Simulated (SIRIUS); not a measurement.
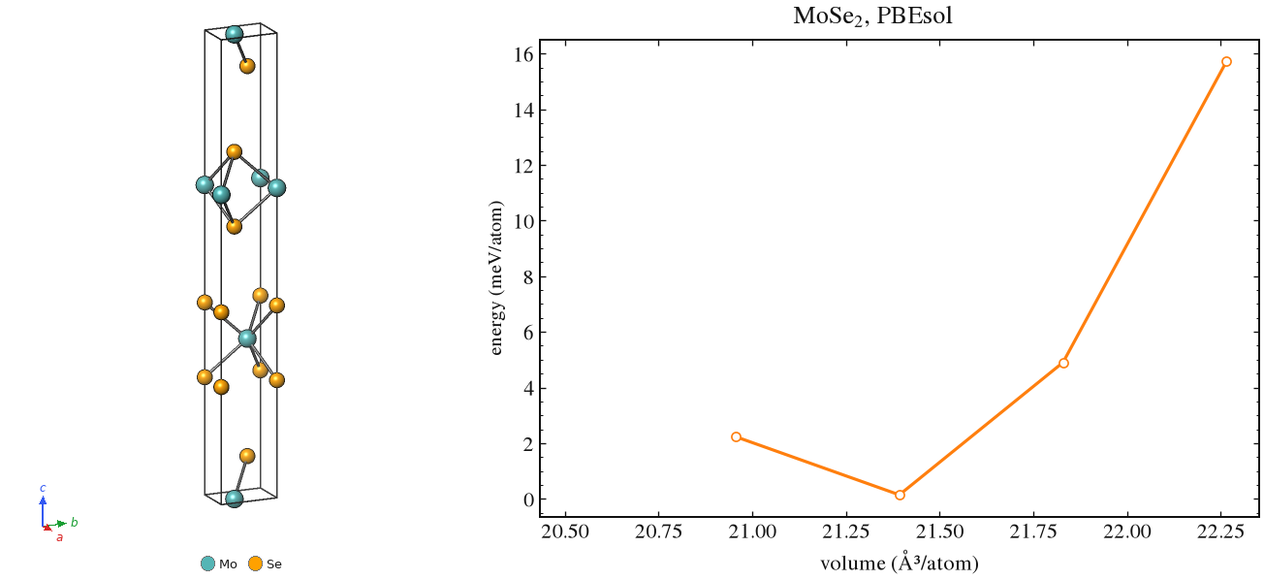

The figure shows the energy against volume for MoSe₂, space group R3m (No. 160). The conventional cell is drawn beside the plot.

Cell as given: a = 7.123 Å, b = 7.123 Å, c = 7.123 Å, α = 26.96°, β = 26.96°, γ = 26.96°; 3 atoms.

Calculation (SIRIUS 7.12.0): all-electron LAPW DFT, no spin polarisation; energies at scaled volumes of the given cell, shape and fractions fixed, counted from the fit's minimum, third-order Birch-Murnaghan fit. Level: PBEsol.

- k mesh: 9×9×9
- occupations: Fermi–Dirac
- smearing width: 0.05 eV
- potentials: all electron FP LAPW
- program settings: basis apw+lo standard, gk cutoff 3.77 1/bohr, pw cutoff 20 1/bohr

The point at volume 20.52 Å³/atom is left out of the plot. What does the calculation give there?

| volume (Å³/atom) | energy (meV/atom) |
| --- | --- |
| 20.52 | 11.84 |

Caveats: shape and atomic fractions are frozen while scaling, which makes layered, chain and framework solids too stiff.

The PBEsol equation of state behind this (3 atoms in its input) took 27 min of wall time on one thread of Arm Neoverse V2. The host was shared with other jobs, which can slow a run.
